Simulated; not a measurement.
**VSn7O16 (cell charge +1, with a compensating background) (cell with a defect): density, localisation and related maps**

```yaml
crystal:
  lattice:
    - [4.82719, -4.82719, 0.00000]
    - [4.82719, 4.82719, 0.00000]
    - [-4.82719, 0.00000, 6.47630]
  atoms:
    - { symbol: V, position: [0.10580, 0.65256, 0.24914] }
    - { symbol: Sn, position: [0.37600, 0.86400, 0.74881] }
    - { symbol: Sn, position: [0.62718, 0.12085, 0.24914] }
    - { symbol: Sn, position: [0.87633, 0.36428, 0.74947] }
    - { symbol: Sn, position: [0.49431, 0.49377, 0.99908] }
    - { symbol: Sn, position: [0.74437, 0.74381, 0.49918] }
    - { symbol: Sn, position: [0.00519, 0.01968, 0.00341] }
    - { symbol: Sn, position: [0.25094, 0.26542, 0.49487] }
    - { symbol: O, position: [0.84030, 0.62467, 0.24915] }
    - { symbol: O, position: [0.06891, 0.87352, 0.74990] }
    - { symbol: O, position: [0.32183, 0.12617, 0.24914] }
    - { symbol: O, position: [0.56815, 0.37271, 0.74838] }
    - { symbol: O, position: [0.43313, 0.62193, 0.24913] }
    - { symbol: O, position: [0.68528, 0.87699, 0.75414] }
    - { symbol: O, position: [0.93336, 0.12812, 0.24915] }
    - { symbol: O, position: [0.18027, 0.37191, 0.74412] }
    - { symbol: O, position: [0.01209, 0.32812, 0.01479] }
    - { symbol: O, position: [0.24646, 0.56250, 0.48354] }
    - { symbol: O, position: [0.50477, 0.80052, 0.00032] }
    - { symbol: O, position: [0.75357, 0.04932, 0.49793] }
    - { symbol: O, position: [0.01824, 0.70137, 0.03253] }
    - { symbol: O, position: [0.23485, 0.91795, 0.46572] }
    - { symbol: O, position: [0.50095, 0.18650, 0.99507] }
    - { symbol: O, position: [0.75501, 0.44056, 0.50323] }
```

The program warned that a starting moment wasn't kept; spin-polarised, but the moments vanished.

All numbers below come from DFT PBE, scalar-relativistic, plane waves, PAW.

The density is the valence pseudo-density of a PAW calculation; it isn't the true density close to the nuclei.

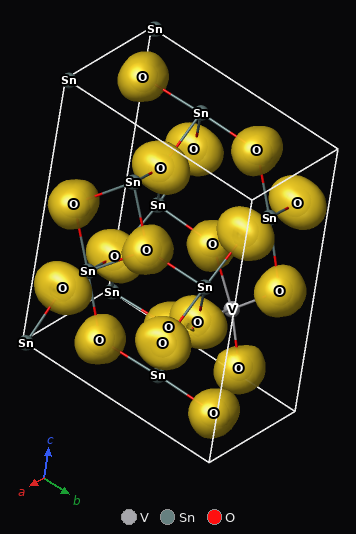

Figure 1. Isosurface of the ELF at 0.75 (yellow), seen slightly off an axis. Core shells and regions of very low density are left out. Sticks mark near contacts.

### Describe the localisation domains.

The ELF exceeds this value in 16 regions wrapped around O (the valence shell of each), counted in one cell of 24 atoms. Regions shared between cells count once. Along the contacts the grid gives the following. V–O (1.77 Å): the ELF peaks at about 0.80 in the valence shell of O, 0.6 Å from its nucleus, and is about 0.25 at the midpoint: no localised pair shows between them. Sn–O (2.06 Å): the ELF peaks at about 0.80 in the valence shell of O, 0.6 Å from its nucleus, and is about 0.25 at the midpoint: no localised pair shows between them.

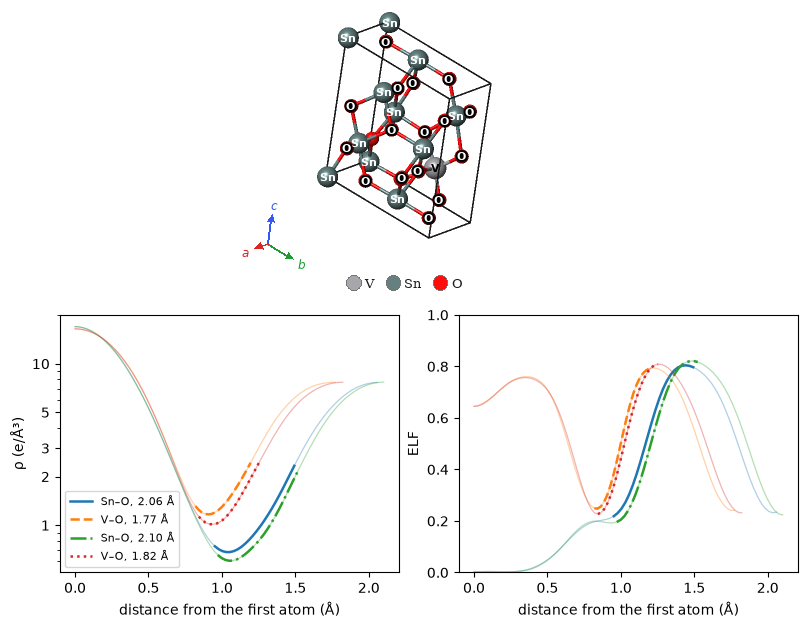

Figure 2. Valence charge density (pseudo) and ELF along straight lines between neighbouring atoms. Thin, pale parts lie inside the atomic spheres. The structure is drawn too.

### Compare the contacts.

Sn–O (2.06 Å): the density is about 0.68 e/Å³ at the midpoint; the ELF peaks at about 0.80 in the valence shell of O, 0.6 Å from its nucleus, and is about 0.25 at the midpoint (no shared electron pair shows on this line).
V–O (1.77 Å): ρ at the midpoint is about 1.2 e/Å³; the ELF peaks at about 0.80 in the valence shell of O, 0.6 Å from its nucleus, and is about 0.25 at the midpoint (no shared electron pair shows on this line).
Sn–O (2.10 Å): ρ at the midpoint is about 0.6 e/Å³; the ELF peaks at about 0.80 in the valence shell of O, 0.6 Å from its nucleus, and is about 0.25 at the midpoint (no shared electron pair shows on this line).
V–O (1.82 Å): ρ at the midpoint is about 1 e/Å³; the ELF peaks at about 0.80 in the valence shell of O, 0.6 Å from its nucleus, and is about 0.25 at the midpoint; no shared electron pair shows on this line.

### Does the calculation give a band gap?

It is gapped, with a Kohn–Sham gap of 1.00 eV on the k-point mesh, an upper bound to the gap of this method.

Time and hardware: the PBE relaxation behind this (24 atoms in its input) took 2.2 min of wall time on 4 threads of Arm Neoverse V1, with a peak memory of 1.6 GiB. Launch command: `dft run input.yaml --threads 4 --pin off --max-ram 10240MiB --backend cpu --events-out ev --progress --plain --runs-dir out`. The host was shared, and the program was a development build.
